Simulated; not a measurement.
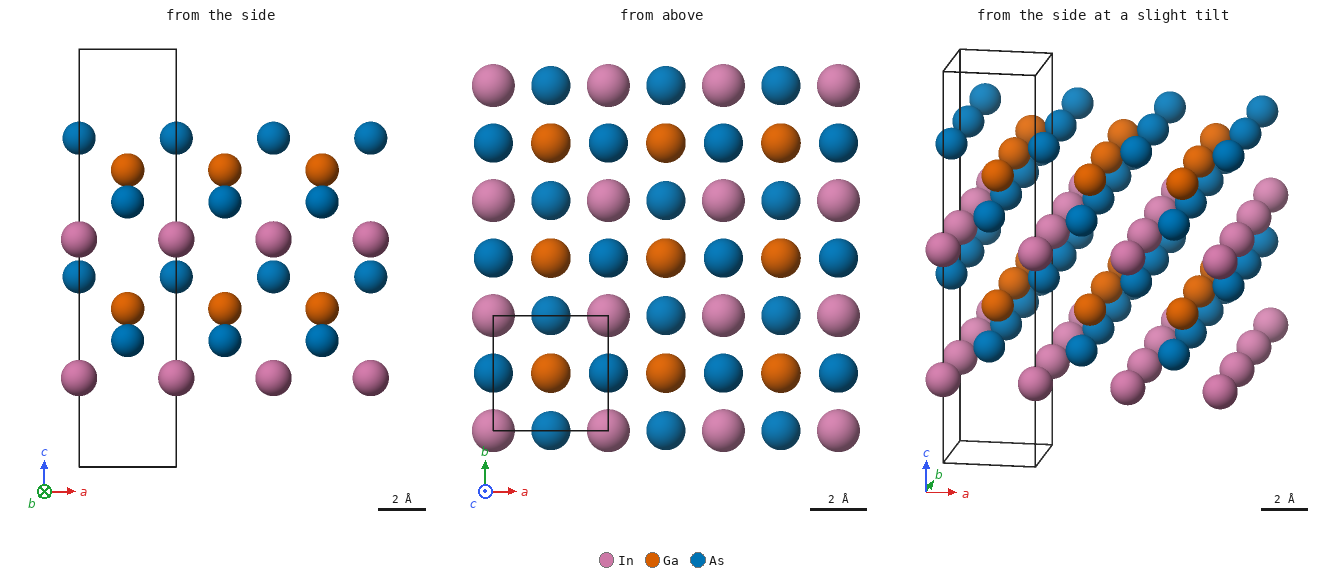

A spheres-only picture of a periodic slab, seen from the side, from above and from the side at a slight tilt. The surface normal points up in side views; the box is the simulation cell. 3×3 cells are drawn in the plane, with atoms at the edges repeated.

The cell holds 2 In, 2 Ga, 4 As.

Question: Which atoms form the outer planes?

Answer: The top face ends in As, the bottom face in In. The faces differ, so the slab can carry a dipole.

Question: How thick is it?

Answer: About 10 Å from the lowest to the highest atom, with about 8 Å of vacuum to the next image.

Question: What layers make up the slab, from top to bottom?

Answer: Eight planes: As / Ga / As / In / As / Ga / As / In.

The model was built from a structure listed in the Materials Project. The crystal was then opened or pressed together across a cut. It went into a calculation with the program.

Run time: the r2SCAN single point behind this (8 atoms in its input) took 90 s on 2 threads of Intel Xeon Platinum 8488C (Sapphire Rapids), with a peak memory of 1.7 GiB. The host was shared with other jobs. The program was a development build.
